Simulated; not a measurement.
# Pt: geometry relaxation (part 1 of 3)

- system: Pt (16 atoms in the cell)
- method: DFT PBEsol, scalar-relativistic, plane waves, PAW, no spin polarisation

The structure derives from an entry of the Crystallography Open Database. It belongs to a series of runs on one base structure; here: wire along [1 1 1], 16 atoms a period.

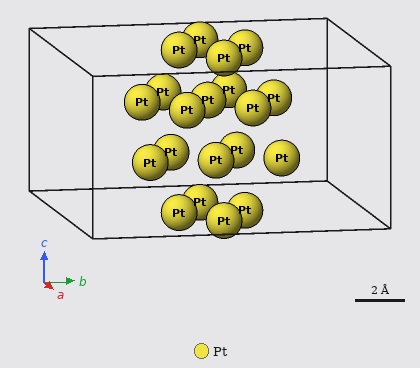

Figure 1. The input geometry (spheres-only view of the cell of the calculation, with the vacuum cut short, seen slightly off an axis). An atom can appear more than once, as a periodic image.

Input
```yaml
crystal:
  lattice:
    - [14.6, 0.0, 0.0]
    - [0.0, 14.8, 0.0]
    - [0.0, 0.0, 6.7863137234]
  atoms:
    - { symbol: Pt, position: [0.6917268218, 0.5, 0.0] }
    - { symbol: Pt, position: [0.5821686379, 0.3128039881, 0.3333333333] }
    - { symbol: Pt, position: [0.5821686379, 0.6871960119, 0.3333333333] }
    - { symbol: Pt, position: [0.472610454, 0.5, 0.6666666667] }
    - { symbol: Pt, position: [0.3630522702, 0.5, 0.0] }
    - { symbol: Pt, position: [0.5821686379, 0.5, 0.3333333333] }
    - { symbol: Pt, position: [0.472610454, 0.3128039881, 0.6666666667] }
    - { symbol: Pt, position: [0.472610454, 0.6871960119, 0.6666666667] }
    - { symbol: Pt, position: [0.527389546, 0.4064019941, 0.0] }
    - { symbol: Pt, position: [0.4178313621, 0.5935980059, 0.3333333333] }
    - { symbol: Pt, position: [0.3082731782, 0.4064019941, 0.6666666667] }
    - { symbol: Pt, position: [0.6369477298, 0.5935980059, 0.6666666667] }
    - { symbol: Pt, position: [0.527389546, 0.5935980059, 0.0] }
    - { symbol: Pt, position: [0.4178313621, 0.4064019941, 0.3333333333] }
    - { symbol: Pt, position: [0.3082731782, 0.5935980059, 0.6666666667] }
    - { symbol: Pt, position: [0.6369477298, 0.4064019941, 0.6666666667] }
basis:
  ecutwfc: 420
kpoints:
  mp_grid: { grid: [1, 1, 8] }
hamiltonian:
  xc: pbesol
scf:
  occupations: { method: gaussian, width: 0.05 }
output:
  forces: true
  stress: true
  eigenvalues: true
  populations: true
  write_density: true
  write_potential: true
  elf: true
  volumetric_format: npy
relax:
  adjacent_minimum: "off"
  f_tol: 0.02
  max_steps: 45
  cell: { fix: [a, b, alpha, beta, gamma], stress_tol: 0.03 }
```

Run as:
```bash
dft run input.yaml --threads 4 --pin off --max-ram 11264MiB --backend cpu --events-out ev --progress --plain --runs-dir out
```

What the program printed
```
Engine: dft, aarch64-unknown-linux-gnu
Pseudopotentials: kind: paw
Pseudopotential: Pt, paw, valence charge 18, recommended cutoff 420 eV (normal), Pt.paw
Functional definition: PBEsol
  exchange = pbesol_x
  correlation = pbesol_c
Crystal: 16 atoms, lattice volume = 1466.387 Å³
Basis set: ecut = 420 eV, 28723 PW (Γ), exchange–correlation on 200×200×96 points (8 copies of the dense FFT grid, shifted against one another)
Bands: 173, of which v1, the nominal top of the filled ones, is band 144 counted from 1 (143 counted from 0)
Symmetry: 2 space group operations
Space group: Pm (ITA 6), of the structure as read, at distance tolerance 1.1e-4 Å
k-points: 5 of 8 (time reversal used)
Non-local potential: Pt, projectors of the file, l = 0: 3, l = 1: 2, l = 2: 2, l = 3: 1
PAW form: soft (Blöchl's): semilocal exchange-correlation on the pseudo side does not see the compensation charge
PAW frozen core: Pt, regenerated for the run's functional, and the local potential with it (the file was generated under x = pbe(κ = 0.804, μ = 0.2195149727645171), c = pbe(β = 0.06672455060314922))
PAW one-centre angular grid: Pt, 590 points (default); XC on 64 Gauss nodes
Initial density: superposition of atomic densities (neutral atoms: chi_scale 0, normalization atom), corrected by the library's trained network
Initial wavefunctions: pseudopotential atomic-orbital guess
Functional: x = pbesol(κ = 0.804, μ = 0.12345679012345678), c = pbesol(β = 0.046)
SCF iter   1: F=—  HF=-198116.072557 eV  |F-HF|=—  |Δ(HF+E_count)|=         —  Δρ=9.29e-3  dr2=1.40e0  ethr=1.77e-3  ⟨swp⟩=9.4  Hψ=3793  notcnv=0  defer=47
preconditioner: auto → LDOS  [metal: Δε(μ)=0.002 eV  Ē_g=5.451 eV  σ=0.050 eV  W_gap=0.03  n_scr=216 (ndim 8)  ℏωp=12.3 eV  f_vac=0.722  D(μ)=48.73/eV (n_scr^D=368)  β→1.0]
SCF iter   2: F=—  HF=-198116.013789 eV  |F-HF|=—  |Δ(HF+E_count)|=   5.88e-2  Δρ=7.34e-3  dr2=7.10e-1  ethr=4.87e-4  ⟨swp⟩=2.0  Hψ=1413  notcnv=0  defer=93
SCF iter   3: F=—  HF=-198115.944221 eV  |F-HF|=—  |Δ(HF+E_count)|=   6.96e-2  Δρ=3.36e-3  dr2=2.96e-1  ethr=2.47e-4  ⟨swp⟩=2.0  Hψ=1204  notcnv=0  defer=93
SCF iter   4: F=—  HF=-198115.931839 eV  |F-HF|=—  |Δ(HF+E_count)|=   1.24e-2  Δρ=2.01e-3  dr2=1.27e-1  ethr=1.03e-4  ⟨swp⟩=1.0  Hψ=772  notcnv=0  defer=93
SCF iter   5: F=—  HF=-198115.926930 eV  |F-HF|=—  |Δ(HF+E_count)|=   4.91e-3  Δρ=1.21e-3  dr2=4.51e-2  ethr=4.40e-5  ⟨swp⟩=1.0  Hψ=772  notcnv=0  defer=93
SCF iter   6: F=—  HF=-198115.926167 eV  |F-HF|=—  |Δ(HF+E_count)|=   7.64e-4  Δρ=5.37e-4  dr2=8.97e-3  ethr=1.57e-5  ⟨swp⟩=1.6  Hψ=807  notcnv=0  defer=93
SCF iter   7: F=—  HF=-198115.926309 eV  |F-HF|=—  |Δ(HF+E_count)|=   1.42e-4  Δρ=2.95e-4  dr2=3.39e-3  ethr=3.12e-6  ⟨swp⟩=2.0  Hψ=1017  notcnv=0  defer=93
SCF iter   8: F=—  HF=-198115.926515 eV  |F-HF|=—  |Δ(HF+E_count)|=   2.06e-4  Δρ=1.44e-4  dr2=6.46e-4  ethr=1.18e-6  ⟨swp⟩=1.8  Hψ=815  notcnv=0  defer=93
SCF iter   9: F=—  HF=-198115.926525 eV  |F-HF|=—  |Δ(HF+E_count)|=   1.05e-5  Δρ=8.73e-5  dr2=2.53e-4  ethr=2.24e-7  ⟨swp⟩=2.0  Hψ=858  notcnv=0  defer=93
SCF iter  10: F=—  HF=-198115.926534 eV  |F-HF|=—  |Δ(HF+E_count)|=   8.30e-6  Δρ=5.27e-5  dr2=8.15e-5  ethr=8.79e-8  ⟨swp⟩=1.4  Hψ=776  notcnv=0  defer=93
SCF iter  11: F=—  HF=-198115.924664 eV  |F-HF|=—  |Δ(HF+E_count)|=   1.87e-3  Δρ=2.58e-5  dr2=1.93e-5  ethr=2.83e-8  ⟨swp⟩=1.8  Hψ=965  notcnv=0  defer=93
SCF iter  12: F=—  HF=-198115.924666 eV  |F-HF|=—  |Δ(HF+E_count)|=   2.30e-6  Δρ=1.25e-5  dr2=4.63e-6  ethr=6.70e-9  ⟨swp⟩=2.0  Hψ=871  notcnv=0  defer=93
SCF iter  13: F=—  HF=-198115.924668 eV  |F-HF|=—  |Δ(HF+E_count)|=   1.72e-6  Δρ=6.47e-6  dr2=1.47e-6  ethr=1.61e-9  ⟨swp⟩=2.0  Hψ=1047  notcnv=0  defer=93
SCF iter  14: F=—  HF=-198115.924668 eV  |F-HF|=—  |Δ(HF+E_count)|=   6.64e-7  Δρ=3.45e-6  dr2=4.40e-7  ethr=5.12e-10  ⟨swp⟩=1.8  Hψ=967  notcnv=0  defer=93
SCF iter  15: F=—  HF=-198115.924669 eV  |F-HF|=—  |Δ(HF+E_count)|=   1.73e-7  Δρ=1.89e-6  dr2=1.34e-7  ethr=1.53e-10  ⟨swp⟩=1.6  Hψ=839  notcnv=0  defer=93
SCF iter  16: F=-198115.924669 eV  HF=-198115.924669 eV  |F-HF|=1.90e-8  |Δ(HF+E_count)|=   6.70e-8  Δρ=9.35e-7  dr2=2.76e-8  ethr=3.47e-11  ⟨swp⟩=23.2  Hψ=6707  notcnv=0
SCF 1 converged in 16 iterations: F = -198115.924669 eV  dr2 = 2.76e-8
  greatest PAW one-centre occupation: 1.000 electrons in one spin orbital (limit 2), on the Pt atom at site 3 (counted from 0), in its partial waves of l = 0
relax step   1: F+E_penalty+E_count = -198115.92466869 eV  Δ(F+E_penalty+E_count) = +0.000e0 eV  max|allowed force component| = 2.099e0 eV/Å  Δτ_max = 0.0000 Å  P = -3.202 GPa  Ω = 1466.387 Å³  fix = [a, b, alpha, beta, gamma]  reactions: a -2.361, b -2.675 GPa; beta +0.103 GPa/rad  (16 SCF iters, dr2 threshold 1.00e-7 eV, accepted)
Crystal: 16 atoms, lattice volume = 1425.946 Å³
Basis set: ecut = 420 eV, 27767 PW (Γ), exchange–correlation on 200×200×96 points (8 copies of the dense FFT grid, shifted against one another)
Initial density: handed on by an earlier stage of this run
Initial wavefunctions: those handed on with the density
iter 1 solved again at ethr=1.24e-3 eV; its pass at ethr=3.10e-3 eV (dr2=3.57e0 eV) is discarded
SCF iter   1: F=—  HF=-198118.666115 eV  |F-HF|=—  |Δ(HF+E_count)|=         —  Δρ=1.43e-2  dr2=3.60e0  ethr=1.24e-3  ⟨swp⟩=2.8  Hψ=4024  notcnv=0
preconditioner: auto → LDOS  [metal: Δε(μ)=0.039 eV  Ē_g=5.936 eV  σ=0.050 eV  W_gap=0.40  n_scr=216 (ndim 8)  ℏωp=12.4 eV  f_vac=0.736  D(μ)=32.96/eV (n_scr^D=200)  β→1.0]
SCF iter   2: F=—  HF=-198118.503834 eV  |F-HF|=—  |Δ(HF+E_count)|=   1.62e-1  Δρ=1.13e-2  dr2=2.03e0  ethr=1.24e-3  ⟨swp⟩=3.0  Hψ=1358  notcnv=0
SCF iter   3: F=—  HF=-198118.291978 eV  |F-HF|=—  |Δ(HF+E_count)|=   2.12e-1  Δρ=2.82e-3  dr2=2.07e-1  ethr=7.06e-4  ⟨swp⟩=2.2  Hψ=1206  notcnv=0  defer=76
SCF iter   4: F=—  HF=-198118.297666 eV  |F-HF|=—  |Δ(HF+E_count)|=   5.69e-3  Δρ=1.72e-3  dr2=8.03e-2  ethr=7.17e-5  ⟨swp⟩=1.8  Hψ=1146  notcnv=0  defer=91
SCF iter   5: F=—  HF=-198118.295190 eV  |F-HF|=—  |Δ(HF+E_count)|=   2.48e-3  Δρ=9.63e-4  dr2=3.25e-2  ethr=2.79e-5  ⟨swp⟩=1.2  Hψ=848  notcnv=0  defer=91
SCF iter   6: F=—  HF=-198118.296254 eV  |F-HF|=—  |Δ(HF+E_count)|=   1.06e-3  Δρ=5.03e-4  dr2=7.09e-3  ethr=1.13e-5  ⟨swp⟩=1.0  Hψ=769  notcnv=0  defer=91
SCF iter   7: F=—  HF=-198118.296302 eV  |F-HF|=—  |Δ(HF+E_count)|=   4.78e-5  Δρ=2.92e-4  dr2=3.05e-3  ethr=2.46e-6  ⟨swp⟩=1.8  Hψ=1011  notcnv=0  defer=91
SCF iter   8: F=—  HF=-198118.296667 eV  |F-HF|=—  |Δ(HF+E_count)|=   3.65e-4  Δρ=1.45e-4  dr2=7.15e-4  ethr=1.06e-6  ⟨swp⟩=1.8  Hψ=810  notcnv=0  defer=91
SCF iter   9: F=—  HF=-198118.294754 eV  |F-HF|=—  |Δ(HF+E_count)|=   1.91e-3  Δρ=7.57e-5  dr2=2.03e-4  ethr=2.48e-7  ⟨swp⟩=1.8  Hψ=827  notcnv=0  defer=91
SCF iter  10: F=—  HF=-198118.294798 eV  |F-HF|=—  |Δ(HF+E_count)|=   4.43e-5  Δρ=3.21e-5  dr2=3.96e-5  ethr=7.04e-8  ⟨swp⟩=1.6  Hψ=774  notcnv=0  defer=91
SCF iter  11: F=—  HF=-198118.294815 eV  |F-HF|=—  |Δ(HF+E_count)|=   1.67e-5  Δρ=1.95e-5  dr2=1.41e-5  ethr=1.37e-8  ⟨swp⟩=2.0  Hψ=1018  notcnv=0  defer=91
SCF iter  12: F=—  HF=-198118.294817 eV  |F-HF|=—  |Δ(HF+E_count)|=   2.67e-6  Δρ=1.00e-5  dr2=2.87e-6  ethr=4.89e-9  ⟨swp⟩=1.2  Hψ=788  notcnv=0  defer=91
SCF iter  13: F=-198118.294818 eV  HF=-198118.294818 eV  |F-HF|=2.61e-7  |Δ(HF+E_count)|=   9.26e-7  Δρ=6.46e-6  dr2=1.19e-6  ethr=5.56e-10  ⟨swp⟩=22.6  Hψ=7554  notcnv=0
SCF 2 converged in 13 iterations: F = -198118.294818 eV  dr2 = 1.19e-6
relax step   2: F+E_penalty+E_count = -198118.29481800 eV  Δ(F+E_penalty+E_count) = -2.370e0 eV  max|allowed force component| = 6.779e-1 eV/Å  Δτ_max = 0.1959 Å  P = -0.179 GPa  Ω = 1425.946 Å³  energy of the carried Pulay correction = +2.340e-3 eV  fix = [a, b, alpha, beta, gamma]  reactions: a +0.414, b +0.270 GPa; beta +0.095 GPa/rad  (13 SCF iters, dr2 threshold 1.60e-6 eV, accepted)
[... from here on the SCF iterations and repeated set-up lines of each step are left out, up to the last step ...]
SCF 3 converged in 13 iterations: F = -198118.542551 eV  dr2 = 6.67e-7
relax step   3: F+E_penalty+E_count = -198118.54255080 eV  Δ(F+E_penalty+E_count) = -2.477e-1 eV  max|allowed force component| = 7.641e-1 eV/Å  Δτ_max = 0.1166 Å  P = +0.244 GPa  Ω = 1410.999 Å³  energy of the carried Pulay correction = +3.222e-3 eV  fix = [a, b, alpha, beta, gamma]  reactions: a +0.326, b +0.774 GPa; beta -0.200 GPa/rad  (13 SCF iters, dr2 threshold 1.60e-6 eV, accepted)
SCF 4 converged in 13 iterations: F = -198118.729470 eV  dr2 = 4.33e-8
relax step   4: F+E_penalty+E_count = -198118.72946984 eV  Δ(F+E_penalty+E_count) = -1.869e-1 eV  max|allowed force component| = 2.165e-1 eV/Å  Δτ_max = 0.2000 Å  P = -0.089 GPa  Ω = 1383.946 Å³  energy of the carried Pulay correction = +4.841e-3 eV  fix = [a, b, alpha, beta, gamma]  reactions: a -0.070, b -0.098 GPa; beta +0.126 GPa/rad  (13 SCF iters, dr2 threshold 1.60e-6 eV, accepted)
SCF 5 converged in 12 iterations: F = -198118.586821 eV  dr2 = 7.81e-7
relax step   5: F+E_penalty+E_count = -198118.58682119 eV  Δ(F+E_penalty+E_count) = +1.426e-1 eV  max|allowed force component| = 3.960e-1 eV/Å  Δτ_max = 0.2000 Å  P = -0.021 GPa  Ω = 1393.333 Å³  energy of the carried Pulay correction = +4.276e-3 eV  fix = [a, b, alpha, beta, gamma]  (12 SCF iters, dr2 threshold 1.60e-6 eV, rejected (line search))
SCF 6 converged in 22 iterations: F = -198118.757330 eV  dr2 = 1.03e-12
relax step   6: F+E_penalty+E_count = -198118.75732958 eV  Δ(F+E_penalty+E_count) = -2.786e-2 eV  max|allowed force component| = 1.841e-1 eV/Å  Δτ_max = 0.1000 Å  P = -0.009 GPa  Ω = 1384.401 Å³  energy of the carried Pulay correction = +4.814e-3 eV  fix = [a, b, alpha, beta, gamma]  reactions: a -0.074, b -0.021 GPa; beta -0.036 GPa/rad  (22 SCF iters, accepted)
SCF 7 converged in 10 iterations: F = -198118.745396 eV  dr2 = 5.13e-7
relax step   7: F+E_penalty+E_count = -198118.74539626 eV  Δ(F+E_penalty+E_count) = +1.193e-2 eV  max|allowed force component| = 2.838e-1 eV/Å  Δτ_max = 0.1000 Å  P = +0.053 GPa  Ω = 1386.024 Å³  energy of the carried Pulay correction = +4.716e-3 eV  fix = [a, b, alpha, beta, gamma]  (10 SCF iters, dr2 threshold 1.60e-6 eV, rejected (line search))
SCF 8 converged in 16 iterations: F = -198118.768188 eV  dr2 = 5.26e-11
relax step   8: F+E_penalty+E_count = -198118.76818787 eV  Δ(F+E_penalty+E_count) = -1.086e-2 eV  max|allowed force component| = 3.117e-2 eV/Å  Δτ_max = 0.0333 Å  P = -0.010 GPa  Ω = 1386.321 Å³  energy of the carried Pulay correction = +4.698e-3 eV  fix = [a, b, alpha, beta, gamma]  reactions: a -0.034, b +0.010 GPa; beta -0.007 GPa/rad  (16 SCF iters, accepted)
SCF 9 converged in 10 iterations: F = -198118.768838 eV  dr2 = 1.72e-8
relax step   9: F+E_penalty+E_count = -198118.76883812 eV  Δ(F+E_penalty+E_count) = -6.502e-4 eV  max|allowed force component| = 1.994e-2 eV/Å  Δτ_max = 0.0061 Å  P = +0.006 GPa  Ω = 1386.448 Å³  energy of the carried Pulay correction = +4.690e-3 eV  fix = [a, b, alpha, beta, gamma]  reactions: a -0.011, b +0.020 GPa; beta -0.000 GPa/rad  (10 SCF iters, dr2 threshold 6.07e-8 eV, accepted)
SCF 10 converged in 9 iterations: F = -198118.761295 eV  dr2 = 5.48e-11
relax step  10: F+E_penalty+E_count = -198118.76129519 eV  Δ(F+E_penalty+E_count) = +7.543e-3 eV  max|allowed force component| = 2.033e-2 eV/Å  Δτ_max = 0.0000 Å  P = +0.011 GPa  Ω = 1386.448 Å³  fix = [a, b, alpha, beta, gamma]  reactions: a -0.008, b +0.023 GPa; beta -0.000 GPa/rad  stress off target by 1.71e-2 GPa on what of the cell is left free  SCF on the basis re-selected at this cell (its energy is not comparable with the rows above)  (9 SCF iters)
SCF 11 converged in 11 iterations: F = -198118.761816 eV  dr2 = 2.46e-8
relax step  11: F+E_penalty+E_count = -198118.76181625 eV  Δ(F+E_penalty+E_count) = -5.211e-4 eV  max|allowed force component| = 1.670e-2 eV/Å  Δτ_max = 0.0102 Å  P = +0.014 GPa  Ω = 1386.448 Å³  fix = [a, b, alpha, beta, gamma]  reactions: a +0.002, b +0.014 GPa; beta +0.005 GPa/rad  (11 SCF iters, dr2 threshold 2.58e-8 eV, accepted)
iter 1 solved again at ethr=3.52e-6 eV; its pass at ethr=3.10e-3 eV (dr2=1.01e-2 eV) is discarded
SCF iter   1: F=—  HF=-198118.763813 eV  |F-HF|=—  |Δ(HF+E_count)|=         —  Δρ=5.20e-6  dr2=2.78e-7  ethr=3.52e-6  ⟨swp⟩=6.6  Hψ=6246  notcnv=0  defer=1
eigensolver tolerance schedule: the retry pair's looser diagonalisation over-reported the residual by 36490.15 of it (diagonalisation noise at an unbounded share of the residual, at the tolerance the schedule requests for it); recorded, not acted on — ethr = c·dr2/N_el stays at c = 1.0e-1
preconditioner: auto → LDOS  [metal: Δε(μ)=0.013 eV  Ē_g=6.039 eV  σ=0.050 eV  W_gap=0.15  n_scr=208 (ndim 8)  ℏωp=12.6 eV  f_vac=0.730  D(μ)=37.40/eV (n_scr^D=268)  β→1.0]
SCF iter   2: F=—  HF=-198118.761817 eV  |F-HF|=—  |Δ(HF+E_count)|=   2.00e-3  Δρ=8.43e-6  dr2=1.02e-6  ethr=9.65e-11  ⟨swp⟩=4.8  Hψ=2905  notcnv=0  defer=1
SCF iter   3: F=—  HF=-198118.761816 eV  |F-HF|=—  |Δ(HF+E_count)|=   2.60e-7  Δρ=3.44e-6  dr2=8.74e-8  ethr=9.65e-11  ⟨swp⟩=2.0  Hψ=1574  notcnv=0  defer=1
SCF iter   4: F=—  HF=-198118.761816 eV  |F-HF|=—  |Δ(HF+E_count)|=   1.14e-8  Δρ=2.25e-6  dr2=4.56e-8  ethr=3.03e-11  ⟨swp⟩=2.2  Hψ=1241  notcnv=0  defer=1
SCF iter   5: F=—  HF=-198118.761816 eV  |F-HF|=—  |Δ(HF+E_count)|=   3.70e-9  Δρ=4.12e-7  dr2=6.06e-9  ethr=1.58e-11  ⟨swp⟩=2.2  Hψ=1571  notcnv=0  defer=1
SCF iter   6: F=—  HF=-198118.761816 eV  |F-HF|=—  |Δ(HF+E_count)|=   8.67e-9  Δρ=1.11e-6  dr2=1.39e-8  ethr=2.10e-12  ⟨swp⟩=2.8  Hψ=1830  notcnv=0  defer=1  recentre
SCF iter   7: F=—  HF=-198118.761816 eV  |F-HF|=—  |Δ(HF+E_count)|=  2.04e-10  Δρ=1.04e-6  dr2=1.01e-8  ethr=2.10e-12  ⟨swp⟩=1.4  Hψ=933  notcnv=0  defer=1
SCF iter   8: F=—  HF=-198118.761816 eV  |F-HF|=—  |Δ(HF+E_count)|=   2.01e-9  Δρ=3.59e-7  dr2=1.22e-9  ethr=2.10e-12  ⟨swp⟩=2.0  Hψ=1567  notcnv=0  defer=1
SCF iter   9: F=—  HF=-198118.761816 eV  |F-HF|=—  |Δ(HF+E_count)|=  5.82e-11  Δρ=1.12e-7  dr2=1.72e-10  ethr=1.00e-12  ⟨swp⟩=1.0  Hψ=849  notcnv=0  defer=1
SCF iter  10: F=-198118.761816 eV  HF=-198118.761816 eV  |F-HF|=8.73e-11  |Δ(HF+E_count)|=  5.82e-11  Δρ=2.41e-8  dr2=1.66e-11  ethr=1.00e-12  ⟨swp⟩=12.2  Hψ=5212  notcnv=0
SCF 12 converged in 10 iterations: F = -198118.761816 eV  dr2 = 1.66e-11
relax step  12: F+E_penalty+E_count = -198118.76181627 eV  Δ(F+E_penalty+E_count) = -2.078e-8 eV  max|allowed force component| = 1.669e-2 eV/Å  Δτ_max = 0.0000 Å  P = +0.014 GPa  Ω = 1386.448 Å³  fix = [a, b, alpha, beta, gamma]  reactions: a +0.002, b +0.014 GPa; beta +0.005 GPa/rad  stress off target by 2.56e-2 GPa on what of the cell is left free  SCF on the basis re-selected at this cell (its energy is not comparable with the rows above)  (10 SCF iters)
```

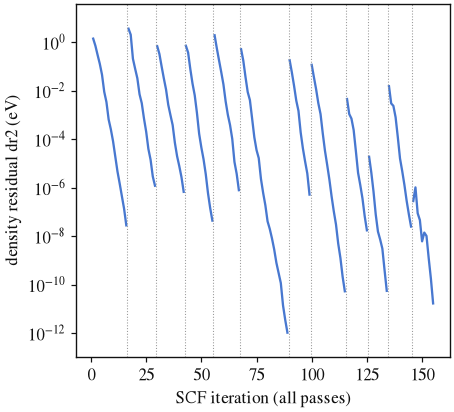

Figure 2. Convergence of the self-consistent field: density residual dr2 against the SCF iteration. The dotted lines part the SCF passes of the relaxation: geometry steps, rejected trials and re-solves on a re-selected basis. The 12 passes take 9 to 22 iterations each, 155 in all.

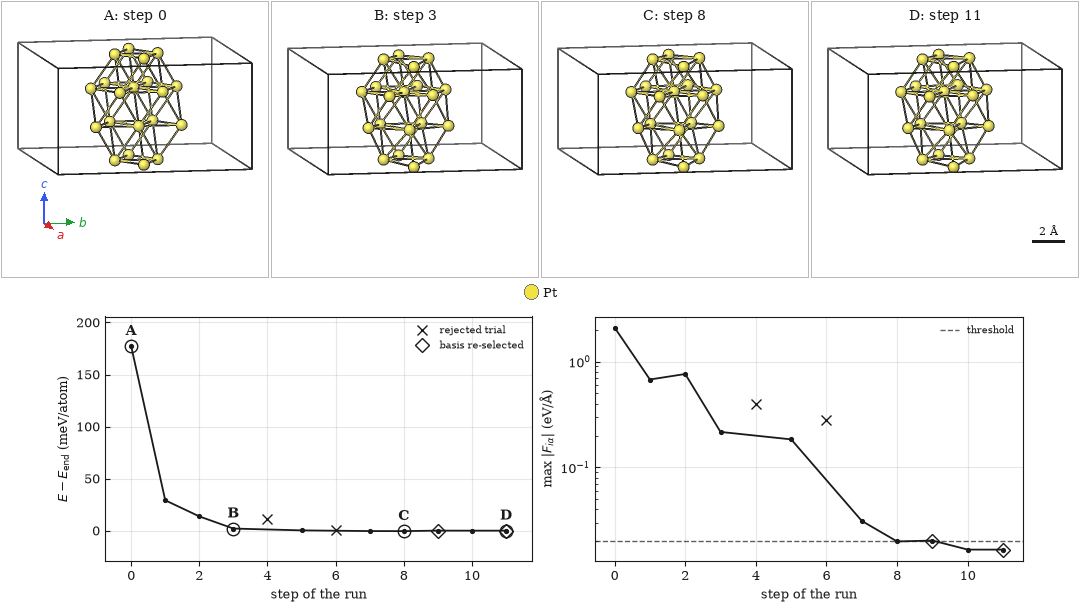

Figure 3. Frames of the relaxation (ball-and-stick view of the cell of the calculation, with the vacuum cut short, seen slightly off an axis) above the curves, on which the letters mark them (the first geometry is step 0 here and step 1 in the log).

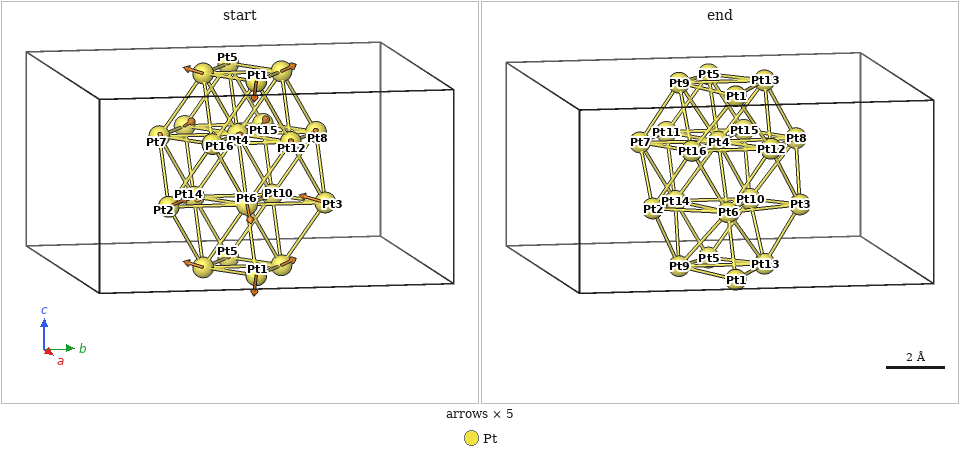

Figure 4. Before (left) and after (right) the relaxation, at one scale (ball-and-stick view of the cell of the calculation, with the vacuum cut short, seen slightly off an axis). The orange arrows give the displacements (without the part carried along by the change of the cell), magnified 5 times. After 9 geometry steps the energy has fallen by 177 meV per atom. The largest force component goes from 2.1 to 0.017 eV/Å. The line search rejected the trial steps at points 4, 6 (counted from 0) and went back. 1 further SCF at an unchanged geometry re-selected the plane-wave basis for the new cell. The largest moves relative to the cell, 0.23 Å, are those of Pt11 and Pt15. Along the periodic axis the drawn cell goes c 6.786 → 6.416 Å (−5.5 %). Distances before and after: Pt9–Pt13 2.771 → 3.026 Å, Pt2–Pt9 2.771 → 2.528 Å, Pt1–Pt12 2.771 → 2.536 Å, Pt1–Pt6 2.771 → 2.570 Å. Among the angles that change: Pt6–Pt3–Pt8 90.0° → 99.7°, Pt12–Pt1–Pt16 60.0° → 67.0°, Pt12–Pt3–Pt13 120.0° → 126.4°. The energy change given includes the shifts at the re-selections in mid-walk, which come without any move. A last SCF at the same geometry on a re-selected plane-wave basis shifts the energy by next to nothing (0.0 meV per atom). (Atoms are counted from 1 in the order of the input.)

The PBEsol cell relaxation behind this (16 atoms in its input) took 13 min of wall time on 4 threads of Arm Neoverse V2, with a peak memory of 4.1 GiB. The host was shared, so the time is rough. The program was a development build.
